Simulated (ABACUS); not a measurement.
## Single-point calculation of PdTe$_{2}$ (part 1 of 2)

PdTe$_{2}$ (P-3m1, 3 atoms in the cell), computed with Kohn-Sham DFT of a periodic cell, PBEsol, PseudoDojo NC SR 0.4.1 PBEsol standard, no spin polarisation (ABACUS 3.10.1).

The structure derives from an entry of the Crystallography Open Database.

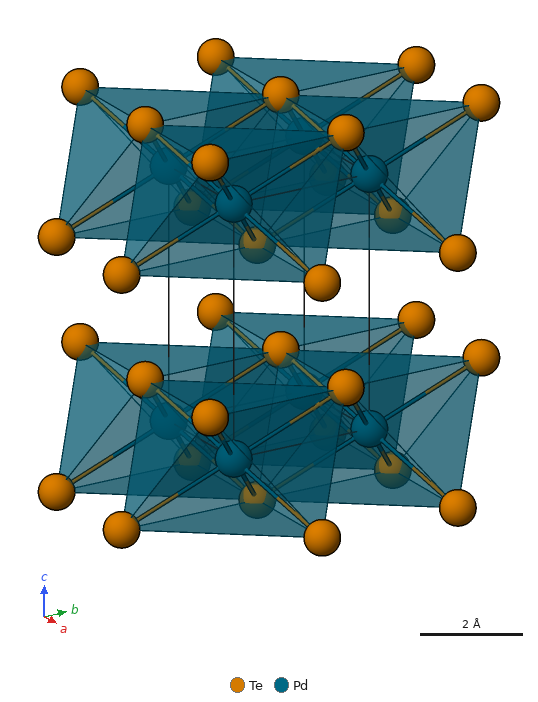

**Figure 1.** The structure as given in the input (polyhedral view of the cell of the calculation, seen slightly off an axis; polyhedra are completed across the faces of the cell). An atom can appear more than once, as a periodic image.

**Summary**

```tsv
quantity	value
outcome	converged
space group (tolerance 0.01 Å)	P-3m1 (164)
electrons treated	50
free energy	−9367.7237 eV
Fermi energy	13.269 eV
gap on the k-point mesh	none (metallic)
pressure	2.85 GPa
largest force (length of the vector)	0.773 eV/Å
hardware	4 threads of Intel Xeon (Granite Rapids), 32 GiB of memory available, shared host
wall time	25 s (CPU time 100 s)
peak memory	0.6 GiB
```

**The input**
```
INPUT_PARAMETERS
suffix              Te2Pd
calculation         scf
basis_type          pw
pseudo_dir          ./
symmetry            1
dft_functional      pbesol
ecutwfc             83
pseudo_rcut         7
nspin               1
nbands              30
ks_solver           dav
smearing_method     fd
smearing_sigma      0.00367493
scf_thr             1e-08
scf_nmax            100
mixing_type         broyden
mixing_beta         0.7
cal_force           1
cal_stress          1
kpar                4
```

**File STRU**
```
ATOMIC_SPECIES
Te 127.6000 Te.upf
Pd 106.4200 Pd.upf

LATTICE_CONSTANT
1.8897261246

LATTICE_VECTORS
4.0365000000 0.0000000000 0.0000000000
-2.0182500000 3.4957115424 0.0000000000
0.0000000000 0.0000000000 5.1262000000

ATOMIC_POSITIONS
Direct

Te
0.0
2
0.6666666667 0.3333333333 0.7500000000 1 1 1
0.3333333333 0.6666666667 0.2500000000 1 1 1

Pd
0.0
1
0.0000000000 0.0000000000 0.0000000000 1 1 1
```

**File KPT**
```
K_POINTS
0
Gamma
8 8 5 0 0 0
```

Command:
```bash
OMP_NUM_THREADS=1 mpirun -np 4 abacus > log
```

**Log**
```
ABACUS v3.10.1

               Atomic-orbital Based Ab-initio Computation at UStc

 ------------------------------------------------------------------------------------

 READING GENERAL INFORMATION
                           global_out_dir = OUT.Te2Pd/
                           global_in_card = INPUT
                               pseudo_dir = ./
                              orbital_dir =
                                    DSIZE = 4
                                    GSIZE = 1

 READING UNITCELL INFORMATION
                                    ntype = 2
                  lattice constant (Bohr) = 1.88973
              lattice constant (Angstrom) = 1

 READING ATOM TYPE 1
                               atom label = Te
                      L=0, number of zeta = 1
                      L=1, number of zeta = 1
                      L=2, number of zeta = 1
             number of atom for this type = 2

 READING ATOM TYPE 2
                               atom label = Pd
                      L=0, number of zeta = 1
                      L=1, number of zeta = 1
                      L=2, number of zeta = 1
             number of atom for this type = 1

                        TOTAL ATOM NUMBER = 3
DIRECT COORDINATES
    atom                   x                   y                   z     mag                  vx                  vy                  vz
taud_Te1            0.6666666667        0.3333333333        0.7500000000  0.0000        0.0000000000        0.0000000000        0.0000000000
taud_Te2            0.3333333333        0.6666666667        0.2500000000  0.0000        0.0000000000        0.0000000000        0.0000000000
taud_Pd1            0.0000000000        0.0000000000        0.0000000000  0.0000        0.0000000000        0.0000000000        0.0000000000

                          Volume (Bohr^3) = 488.127
                             Volume (A^3) = 72.3328

 Lattice vectors: (Cartesian coordinate: in unit of a_0)
              +4.0365                  +0                  +0
             -2.01825            +3.49571                  +0
                   +0                  +0             +5.1262
 Reciprocal vectors: (Cartesian coordinate: in unit of 2 pi/a_0)
            +0.247739           +0.143032                  -0
                   -0           +0.286065                  -0
                   +0                  -0           +0.195076
 The esolver type has been set to : ksdft_pw

                PAO radial cut off (Bohr) = 7

 Read in pseudopotential file is Te.upf
                     pseudopotential type = NC
          exchange-correlation functional = PBESOL
                 nonlocal core correction = 1
                        valence electrons = 16
                                     lmax = 2
                           number of zeta = 3
                     number of projectors = 6
                           L of projector = 0
                           L of projector = 0
                           L of projector = 1
                           L of projector = 1
                           L of projector = 2
                           L of projector = 2
                PAO radial cut off (Bohr) = 7

 Read in pseudopotential file is Pd.upf
                     pseudopotential type = NC
          exchange-correlation functional = PBESOL
                 nonlocal core correction = 1
                        valence electrons = 18
                                     lmax = 2
                           number of zeta = 3
                     number of projectors = 6
                           L of projector = 0
                           L of projector = 0
                           L of projector = 1
                           L of projector = 1
                           L of projector = 2
                           L of projector = 2
     initial pseudo atomic orbital number = 27

 SETUP THE ELECTRONS NUMBER
            electron number of element Te = 16
      total electron number of element Te = 32
            electron number of element Pd = 18
      total electron number of element Pd = 18
            AUTOSET number of electrons:  = 50
                           occupied bands = 25
                                   NBANDS = 30
                                   NLOCAL = 27

%%%%%%%%%%%%%%%%%%%%%%%%%%%%%%%%%%%%%%%%%%%%%%%%%%%%%%%%%%%%%%%%%%%%%%%%%%%%%%%%%%%%%%%%%%%%%%%%%%%%%%%%%%
 Warning: the number of valence electrons in pseudopotential > 6 for Te: [Kr] 4d10 5s2 5p4
 Warning: the number of valence electrons in pseudopotential > 10 for Pd: [Kr] 4d10
 Pseudopotentials with additional electrons can yield (more) accurate outcomes, but may be less efficient.
 If you're confident that your chosen pseudopotential is appropriate, you can safely ignore this warning.
%%%%%%%%%%%%%%%%%%%%%%%%%%%%%%%%%%%%%%%%%%%%%%%%%%%%%%%%%%%%%%%%%%%%%%%%%%%%%%%%%%%%%%%%%%%%%%%%%%%%%%%%%%

 SETUP THE PLANE WAVE BASIS
 energy cutoff for charge/potential (unit:Ry) = 332
            fft grid for charge/potential = [ 45, 45, 60 ]
                        fft grid division = [ 1, 1, 1 ]
        big fft grid for charge/potential = [ 45, 45, 60 ]
                                     nbxx = 121500
                                     nrxx = 121500

 SETUP PLANE WAVES FOR CHARGE/POTENTIAL
                    number of plane waves = 49833
                         number of sticks = 1333

 PARALLEL PW FOR CHARGE/POTENTIAL
     PROC   COLUMNS(POT)             PW
        1           1333          49833
 --------------- sum -------------------
        1           1333          49833
                            number of |g| = 2254
                                  max |g| = 30.0298
                                  min |g| = 0

----------- Double Check Mixing Parameters Begin ------------
mixing_type: broyden
mixing_beta: 0.7
mixing_gg0: 1
mixing_gg0_min: 0.1
mixing_ndim: 8
----------- Double Check Mixing Parameters End ------------

 LATTICE VECTORS: (CARTESIAN COORDINATE: IN UNIT OF A0)
              +4.0365                  +0                  +0
             -2.01825            +3.49571                  +0
                   +0                  +0             +5.1262
                       right hand lattice = 1
                                   NORM_A = 4.0365
                                   NORM_B = 4.0365
                                   NORM_C = 5.1262
                           ALPHA (DEGREE) = 90
                           BETA  (DEGREE) = 90
                           GAMMA (DEGREE) = 120

 The lattice vectors have been changed (STRU_SIMPLE.cif)

(for optimal symmetric configuration:)
                             BRAVAIS TYPE = 4
                     BRAVAIS LATTICE NAME = 04. Hexagonal cell
                                    ibrav = 4
                                    IBRAV = 4
                                  BRAVAIS = HEXAGONAL CELL
                       LATTICE CONSTANT A = 4.0365
                                C/A RATIO = 1.26996
Original cell was already a primitive cell.
                        ROTATION MATRICES = 24
              PURE POINT GROUP OPERATIONS = 12
                   SPACE GROUP OPERATIONS = 12
                                       C2 = 3
                                       C3 = 2
                                       C4 = 0
                                       C6 = 0
                                       S1 = 3
                                       S3 = 0
                                       S4 = 0
                                       S6 = 2
                              POINT GROUP = D_3d
                                       C2 = 3
                                       C3 = 2
                                       C4 = 0
                                       C6 = 0
                                       S1 = 3
                                       S3 = 0
                                       S4 = 0
                                       S6 = 2
               POINT GROUP IN SPACE GROUP = D_3d

 SETUP K-POINTS
                                    nspin = 1
                   Input type of k points = Monkhorst-Pack(Gamma)
                                   nkstot = 320
                       right hand lattice = 1
(for reciprocal lattice: )
                             BRAVAIS TYPE = 4
                     BRAVAIS LATTICE NAME = 04. Hexagonal cell
                                    ibrav = 4
                       right hand lattice = 1
(for k-lattice: )
                             BRAVAIS TYPE = 4
                     BRAVAIS LATTICE NAME = 04. Hexagonal cell
                                    ibrav = 4
                       right hand lattice = 1
                        ROTATION MATRICES = 24
                               nkstot_ibz = 40
K-POINTS REDUCTION ACCORDING TO SYMMETRY
     IBZ    DIRECT_X    DIRECT_Y    DIRECT_Z  WEIGHT  ibz2bz
       1  0.00000000  0.00000000  0.00000000  0.0031       0
       2 -0.12500000  0.12500000  0.00000000  0.0187       1
       3 -0.25000000  0.25000000  0.00000000  0.0187       2
       4 -0.37500000  0.37500000  0.00000000  0.0187       3
       5  0.50000000  0.50000000  0.00000000  0.0094       4
       6 -0.12500000  0.25000000  0.00000000  0.0187       9
       7 -0.25000000  0.37500000  0.00000000  0.0375      10
       8  0.50000000  0.37500000  0.00000000  0.0375      11
       9  0.50000000  0.25000000  0.00000000  0.0187      18
      10  0.37500000  0.37500000  0.00000000  0.0187      19
      11  0.00000000  0.00000000  0.20000000  0.0063      64
      12 -0.12500000  0.12500000  0.20000000  0.0187      65
      13 -0.25000000  0.25000000  0.20000000  0.0187      66
      14 -0.37500000  0.37500000  0.20000000  0.0187      67
      15  0.50000000  0.50000000  0.20000000  0.0187      68
      16  0.37500000 -0.37500000  0.20000000  0.0187      69
      17  0.25000000 -0.25000000  0.20000000  0.0187      70
      18  0.12500000 -0.12500000  0.20000000  0.0187      71
      19 -0.12500000  0.25000000  0.20000000  0.0375      73
      20 -0.25000000  0.37500000  0.20000000  0.0375      74
      21  0.50000000  0.37500000  0.20000000  0.0375      75
      22  0.37500000  0.50000000  0.20000000  0.0375      76
      23  0.37500000 -0.25000000  0.20000000  0.0375      77
      24  0.50000000  0.25000000  0.20000000  0.0375      82
      25  0.37500000  0.37500000  0.20000000  0.0375      83
      26  0.00000000  0.00000000  0.40000000  0.0063     128
      27 -0.12500000  0.12500000  0.40000000  0.0187     129
      28 -0.25000000  0.25000000  0.40000000  0.0187     130
      29 -0.37500000  0.37500000  0.40000000  0.0187     131
      30  0.50000000  0.50000000  0.40000000  0.0187     132
[... 10 further k points ...]

                               nkstot now = 40
[... K-POINTS DIRECT COORDINATES: 40 rows ...]

           k-point number in this process = 10
       minimum distributed K point number = 10
[... stars of the k points ...]

[... K-POINTS CARTESIAN COORDINATES: 10 rows ...]

[... K-POINTS DIRECT COORDINATES: 10 rows ...]

 SETUP PLANE WAVES FOR WAVE FUNCTIONS
     energy cutoff for wavefunc (unit:Ry) = 83
              fft grid for wave functions = [ 45, 45, 60 ]
                    number of plane waves = 8059
                         number of sticks = 397

 PARALLEL PW FOR WAVE FUNCTIONS
     PROC   COLUMNS(POT)             PW
        1            397           8059
 --------------- sum -------------------
        1            397           8059

 SETUP NONLOCAL PSEUDOPOTENTIALS IN PLANE WAVE BASIS
 Te non-local projectors:
 projector 1 L=0
 projector 2 L=0
 projector 3 L=1
 projector 4 L=1
 projector 5 L=2
 projector 6 L=2
 Pd non-local projectors:
 projector 1 L=0
 projector 2 L=0
 projector 3 L=1
 projector 4 L=1
 projector 5 L=2
 projector 6 L=2
      TOTAL NUMBER OF NONLOCAL PROJECTORS = 54

 Init Non-Local PseudoPotential table :
 Init Non-Local-Pseudopotential done.

                                     npwx = 6241

 Make real space PAO into reciprocal space.
       max mesh points in Pseudopotential = 701
     dq(describe PAO in reciprocal space) = 0.01
                                    max q = 1098

 number of pseudo atomic orbitals for Te is 3
WARNING: norm of atomic wavefunction # 2 of atomic type Te is 0.999977, renormalized
WARNING: norm of atomic wavefunction # 3 of atomic type Te is 0.99875, renormalized

 number of pseudo atomic orbitals for Pd is 3
WARNING: norm of atomic wavefunction # 3 of atomic type Pd is 0.999738, renormalized

 -------------------------------------------
 SELF-CONSISTENT
 -------------------------------------------
                                 init_chg = atomic

 PW ALGORITHM --------------- ION=   1  ELEC=   1--------------------------------

 Density error is 1.64941861355
                          Error Threshold = 0.01
----------------------------------------------------------
     Energy           Rydberg                 eV
----------------------------------------------------------
 E_KohnSham     -687.5367806887      -9354.4178019425
 E_Harris       -706.9442931190      -9618.4705550006
 E_Fermi        1.0632661397         14.4664779905
```
